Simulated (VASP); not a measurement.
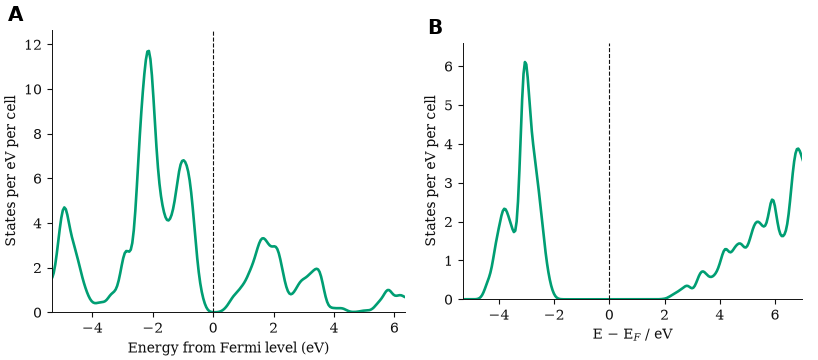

Two computed total densities of states (energies from the Fermi level, put mid-gap where there is a gap; curves built from the levels of the k mesh are broadened by Gaussians of 0.3 to 0.4 eV).

Question: Match each plot to its system.
1. CaO, space group I4/mmm, 2 atoms in the cell, rocksalt type, epitaxial (xy) strain +4.0%; r2SCAN, VASP
2. CuRhO₂, space group R-3m, 4 atoms in the cell; PBE, VASP

Answer: A is 2 (CuRhO₂: gap 0.7 eV, 4 atoms in the cell); B is 1 (CaO: gap 4.0 eV, 2 atoms in the cell).

Wall times: r2SCAN single point (2 atoms), 2.5 min; PBE single point (4 atoms), 7.6 min. They ran on one MPI rank of Intel Xeon Platinum 8488C. Each time covers all that its run computed. The hosts were shared, so the times are rough.
